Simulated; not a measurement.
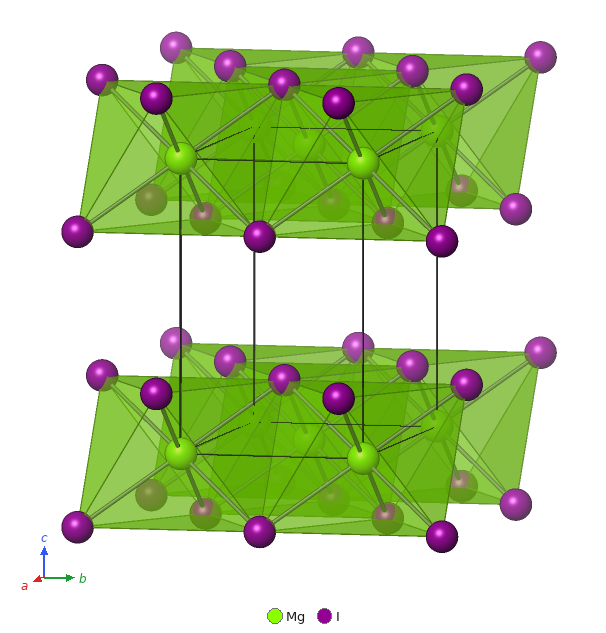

Polyhedral representation of a periodic structure, projected slightly off an axis. The wireframe shows the conventional unit cell. Some neighbours outside the box are added.

MgI$_{2}$, space group C2/m (No. 12), a = 7.200 Å, b = 4.342 Å, c = 6.876 Å, α = 90.00°, β = 90.00°, γ = 90.00°. The structure was taken from a structure based on an entry of the Crystallography Open Database. The cell was then strained or its atoms displaced on purpose. A calculation with the program used it as input.

This one geometry was computed with an electronic-structure code (DFT, plane waves, PAW) at three levels of theory: r2SCAN, PBE and HSE06.

Question: How does the band gap change with the level of theory?

Answer: PBE: a gap of 3.25 eV, indirect; r2SCAN: a gap of 3.84 eV, indirect; HSE06: a gap of 4.19 eV, indirect.

Question: Collect the results in a table.

Answer:
| level | cutoff (eV) | k-mesh of the run's cell | gap (eV) | pressure (GPa) |
| --- | --- | --- | --- | --- |
| r2SCAN | 500 | 12×12×4 | 3.84 | -0.3 |
| PBE | 420 | 12×12×4 | 3.25 | 0.2 |
| HSE06 | 420 | 6×6×4 | 4.19 | -0.5 |

Gaps are taken on the k-mesh, the band path or extra points of each run.

Wall-clock times with 3 atoms in the input: PBE single point, 10 s; r2SCAN single point, 24 s; HSE06 single point, 2.3 min. They ran on 4 threads of Arm Neoverse V1. This isn't a like-for-like benchmark. The hosts were shared, and the program was a development build.
